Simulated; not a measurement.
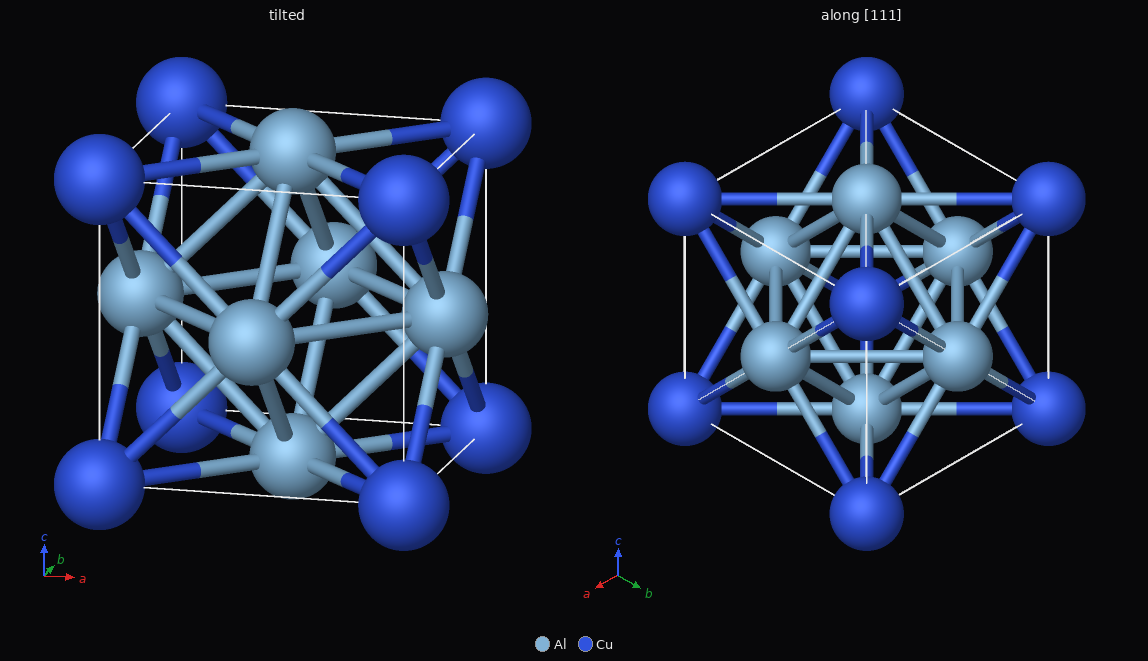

Ball-and-stick representation of a periodic structure, projected slightly off an axis and along [111]. The frame is the conventional unit cell; atoms at its boundary are shown with their periodic copies. Cell: a = 3.889 Å, b = 3.889 Å, c = 3.889 Å, α = 90.00°, β = 90.00°, γ = 90.00°.

Describe the arrangement of the atoms.

The material is Al3Cu. Space group Pm-3m (No. 221), lattice primitive cubic. The arrangement is known as Cu₃Au (L1₂) type. Cell content: 3 Al, 1 Cu, that is 1 formula unit. The Al atoms are each bonded to eight Al and four Cu in a cuboctahedral arrangement (about 2.8 Å to Al, 2.8 Å to Cu). Cu bonds to twelve Al in a cuboctahedral arrangement at about 2.8 Å. The bonds build a three-dimensional framework.

Source of the structure: a structure listed in the Materials Project. Relaxation method: DFT r2SCAN, scalar-relativistic, plane waves, PAW.

Timing: a run of the r2SCAN cell relaxation behind this (4 atoms in its input) needed 1.9 min of wall time on one thread of AMD EPYC 7571, with a peak memory of 0.57 GiB. The host was shared, and the program was a development build.
